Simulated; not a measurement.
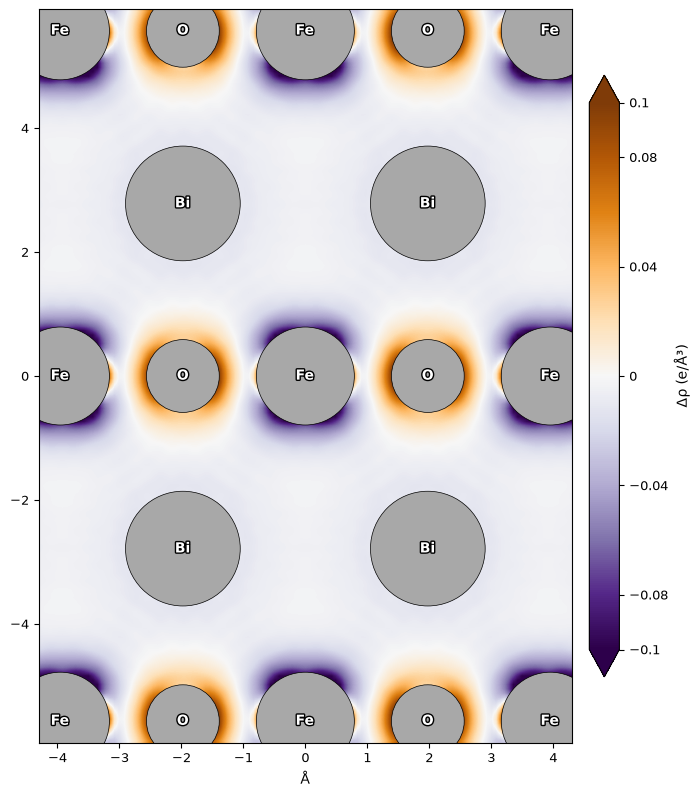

FeBiO3. Difference of the valence pseudo-densities of two functionals at the same geometry, on the (101) plane of the calculation cell: r2SCAN less LDA.

Both computed with an electronic-structure code (plane waves, PAW), on the same k-point mesh. Grey discs cover the atomic cores.

Question: What does the difference map show?

Answer: Against LDA, r2SCAN gives less density around Fe (−0.030 e/Å³ on average at 1.0 Å from the nucleus), less density around Bi (−0.011 e/Å³ on average at 1.1 Å from the nucleus), more density around O (+0.032 e/Å³ on average at 0.7 Å from the nucleus), less density in the space between the atoms (−0.004 e/Å³ on average) and a change of −0.008 e/Å³ at the midpoint of Fe–Bi.

Time and hardware: of two timed runs behind this, the shorter needed 1.8 min of wall time and the longer 4 min, on one thread of Intel Xeon Platinum 8259CL (Skylake/Cascade Lake). Shared hosts; development build.
